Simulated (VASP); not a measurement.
System: MoTe2, space group P6_3/mmc (No. 194), 6 atoms in the cell.

Space group P6_3/mmc (No. 194). a = 3.535 Å, b = 3.535 Å, c = 14.067 Å, α = 90.00°, β = 90.00°, γ = 120.00°
```tsv
atom	site	symmetry	x	y	z
Te	4f	3m.	0.3333	0.6667	0.6209
Mo	2c	-6m2	0.3333	0.6667	0.2500
```

Level of theory: rev-vdW-DF2, VASP PAW PBE potentials, release 64 (Te, Mo_sv), no spin polarisation, no spin-orbit coupling, 9×9×2 k mesh, 520 eV cutoff, Gaussian smearing of 0.03 eV; code VASP.

Predict the main features of the density of states.

There is a gap; over the k points computed it is 0.71 eV (indirect; the smallest direct gap on the k mesh is 1.02 eV). Within the window shown, the tallest peak of the filled states lies 1.6 eV under the valence-band top, at about 8.1 states per eV and cell.

The PAW data sets were made with another functional. Spin-orbit coupling is left out, which matters for Te and Mo. LDA, GGA and most meta-GGA functionals understate gaps. The cell was derived from a database entry in an earlier step, so it needn't be the measured one.

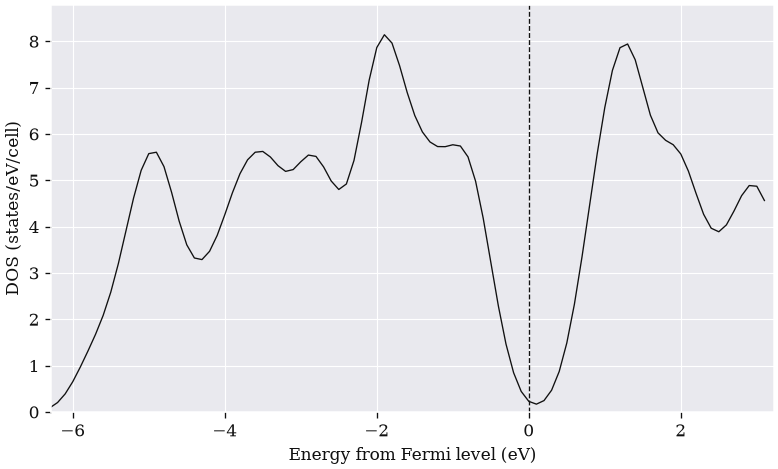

Density of states. Energies are counted from the Fermi level. The DOS curve is built from the levels of the k mesh with Gaussians 0.55 eV wide, which also blur the band edges; ripples of that width can come from the mesh.

Time and hardware: the rev-vdW-DF2 band structure behind this (6 atoms in its input) took 8.5 min of wall time on one MPI rank of Intel Xeon Platinum 8488C (Sapphire Rapids). Command: `mpirun -np 1 vasp_std > vasp.out`. The host was shared with other jobs.
